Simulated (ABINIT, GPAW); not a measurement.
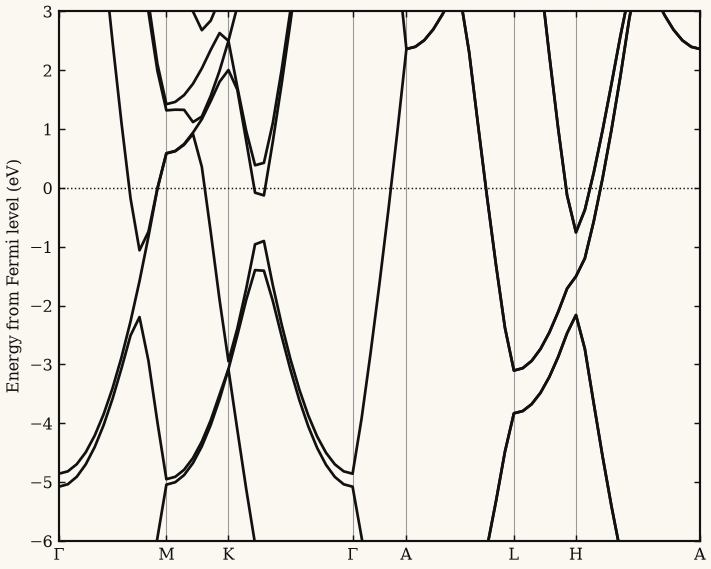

Band structure. Energies are counted from the Fermi level. The path runs straight from each named point to the next.

Which system does the plot belong to?
A. rocksalt LaS, space group Fm-3m (No. 225), 2 atoms in the primitive cell (cubic a = 5.854 Å); PW91
B. hcp Al, space group P6_3/mmc, 2 atoms in the cell (a = 2.812 Å, c = 4.867 Å (hexagonal axes)); PBEsol
C. InGaN₂, space group P3m1 (No. 156), 4 atoms in the cell (a = 3.399 Å, c = 5.552 Å (hexagonal axes)); LDA

Answer. B. A metal: bands cross the Fermi level along this path. At K the nearest levels lie 2.94 eV below and 2.00 eV above the Fermi level. A hexagonal (primitive) lattice: the path Γ–M–K–Γ–A–L–H–A runs through the special points of its Brillouin zone.

Level of theory: PBEsol, PseudoDojo NC SR PBEsol v0.4.1 standard, no spin polarisation, no spin-orbit coupling, 11×11×6 k mesh, 544 eV cutoff, Fermi-Dirac smearing of 0.05 eV; code ABINIT 10.8.3 (patched build).

This isn't the form of Al at room conditions, which is fcc. Bands are joined in order of energy, so crossings between the computed points show as kinks or gaps.

Wall times: LDA band structure in GPAW (4 atoms), 1.9 min on one thread of Arm Neoverse V2. The hosts were shared with other jobs.
